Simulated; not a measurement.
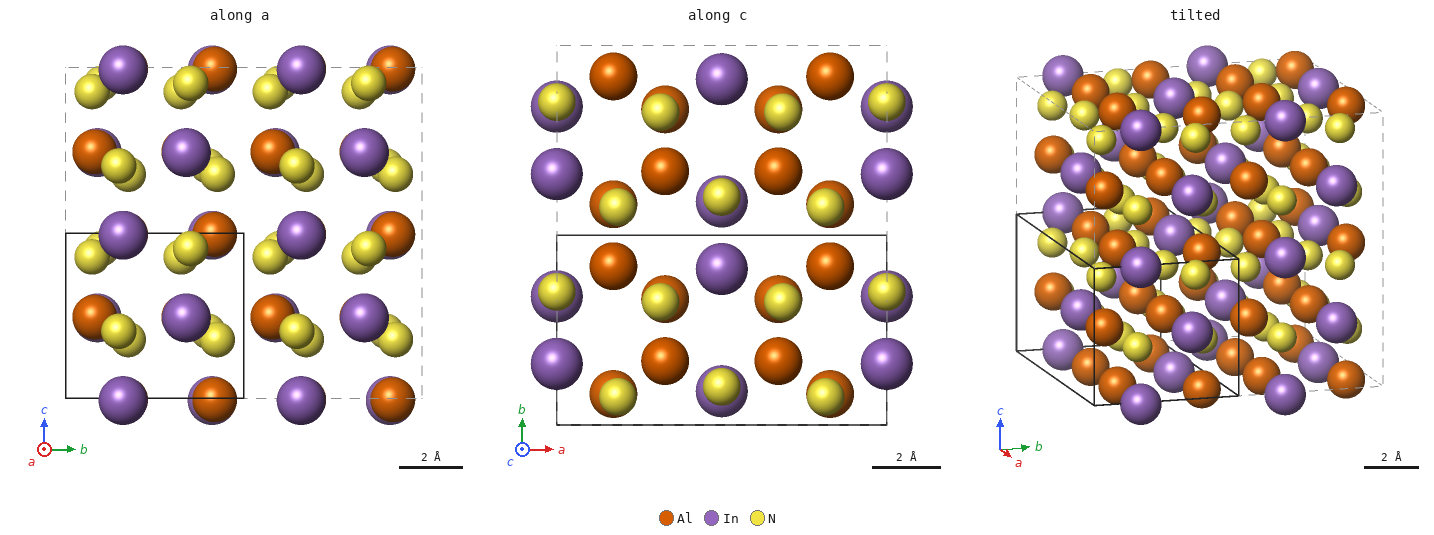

The figure gives a spheres-only picture of the atoms, viewed along the a axis, along the c axis and slightly off an axis. The structure is repeated 1×2×2 times; solid lines mark one conventional unit cell. Cell: a = 9.834 Å, b = 5.655 Å, c = 5.249 Å, α = 90.00°, β = 90.00°, γ = 90.00°.

Give a description of the structure.

The material is Al₂InN₃. The symmetry is that of Cmc2_1 (No. 36), on a base-centred orthorhombic lattice. Atoms per cell: 24 (8 Al, 4 In, 12 N). Each Al has four N in a tetrahedral arrangement at about 1.9 Å. Each In atom has four N in a tetrahedral arrangement at about 2.2 Å around it. N takes two kinds of site: 8b with three Al and one In in a distorted tetrahedral arrangement (about 1.9 Å to Al, 2.2 Å to In); 4a with two Al and two In in a distorted tetrahedral arrangement (about 1.9 Å to Al, 2.2 Å to In).

The structure was taken from a structure listed in the Materials Project. Earlier steps of the study, as a rule a relaxation of our own, may have changed the cell and positions, so they can lie some per cent off the listed ones. It went into a calculation with the program.

Cost: a run of the calculation behind this (12 atoms in its input) took 19 s of wall time on 4 threads of Intel Xeon Platinum 8488C (Sapphire Rapids), with a peak memory of 0.67 GiB. The host was shared with other jobs. The program was a development build.
